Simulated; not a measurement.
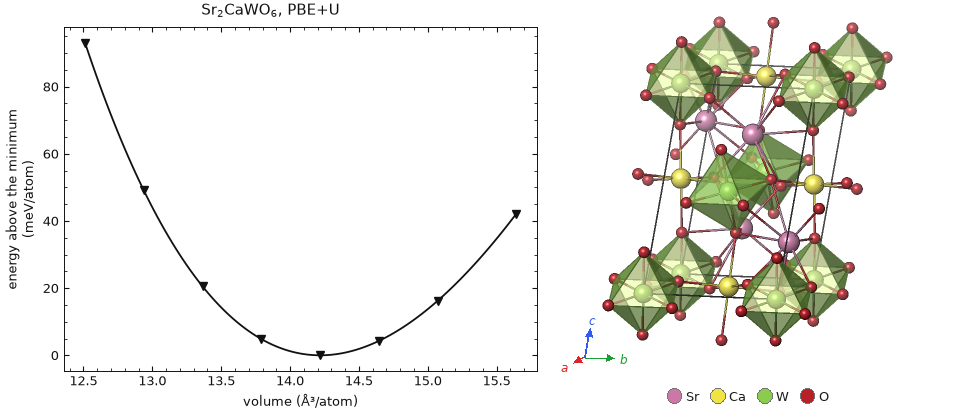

The picture above shows the energy above the minimum against volume for Sr₂CaWO₆, space group P2_1/c (No. 14). The conventional cell is drawn beside the plot.

Structure:
```yaml
crystal:
  lattice:
    - [5.79966, 0.00000, -0.00931]
    - [0.00000, 5.93478, 0.00000]
    - [-5.80797, 0.00000, 8.27074]
  atoms:
    - { symbol: Sr, position: [0.26188, 0.04377, 0.75176] }
    - { symbol: Sr, position: [0.73812, 0.54377, 0.74824] }
    - { symbol: Sr, position: [0.73812, 0.95623, 0.24824] }
    - { symbol: Sr, position: [0.26188, 0.45623, 0.25176] }
    - { symbol: Ca, position: [0.50000, 0.50000, 0.00000] }
    - { symbol: Ca, position: [0.50000, 0.00000, 0.50000] }
    - { symbol: W, position: [0.00000, 0.50000, 0.50000] }
    - { symbol: W, position: [0.00000, 0.00000, 0.00000] }
    - { symbol: O, position: [0.85929, 0.53009, 0.27377] }
    - { symbol: O, position: [0.14071, 0.03009, 0.22623] }
    - { symbol: O, position: [0.14071, 0.46991, 0.72623] }
    - { symbol: O, position: [0.85929, 0.96991, 0.77377] }
    - { symbol: O, position: [0.30993, 0.31348, 0.54093] }
    - { symbol: O, position: [0.69007, 0.81348, 0.95907] }
    - { symbol: O, position: [0.69007, 0.68652, 0.45907] }
    - { symbol: O, position: [0.30993, 0.18652, 0.04093] }
    - { symbol: O, position: [0.23210, 0.76749, 0.54998] }
    - { symbol: O, position: [0.76790, 0.26749, 0.95002] }
    - { symbol: O, position: [0.76790, 0.23251, 0.45002] }
    - { symbol: O, position: [0.23210, 0.73251, 0.04998] }
```

Calculation: third-order Birch-Murnaghan fit to density functional energies at scaled volumes of the given relaxed cell, shape and atoms relaxed at each volume (as far as symmetry leaves them free); energies count from the fitted minimum; plane waves with PAW datasets, Γ-centred k mesh. Level: PBE+U, no spin polarisation. Hubbard U_eff: W d 6.2 eV.

```csv
setting,value
wave cutoff,420 eV
k mesh,6×4×4
occupations,Gaussian
smearing width,0.02 eV
```

From this curve and the settings, what does the calculation give for the pressure and gap on the k mesh at the same points?

The pressure falls from 19.70 GPa at volume 12.512 Å³/atom to −8.60 GPa at 15.640 Å³/atom, and changes sign near 14.22 Å³/atom. The gap on the k mesh stays open and runs from 3.539 eV at volume 12.512 Å³/atom to 3.165 eV at 15.640 Å³/atom.

| volume (Å³/atom) | pressure (GPa) | gap on the k mesh (eV) |
| --- | --- | --- |
| 12.512 | 19.70 | 3.539 |
| 12.938 | 13.47 | 3.492 |
| 13.365 | 8.20 | 3.443 |
| 13.791 | 3.76 | 3.390 |
| 14.218 | 0.00 | 3.338 |
| 14.644 | −3.17 | 3.287 |
| 15.071 | −5.77 | 3.237 |
| 15.640 | −8.60 | 3.165 |

Wall time of the runs with 20 atoms in the input, where recorded: PBE+U fixed-volume relaxation (7 runs), 55 s to 1.8 min each; PBE+U cell relaxation, 72 s. They ran on 4 threads of Intel Xeon 6975P-C (Granite Rapids). Launch command: `dft run input.yaml --threads 4 --pin off --max-ram 10240MiB --backend cpu --events-out ev --progress --plain --runs-dir out`. The times give a sense of scale, and aren't a controlled comparison. The hosts were shared, so the times are rough. The program was a development build.
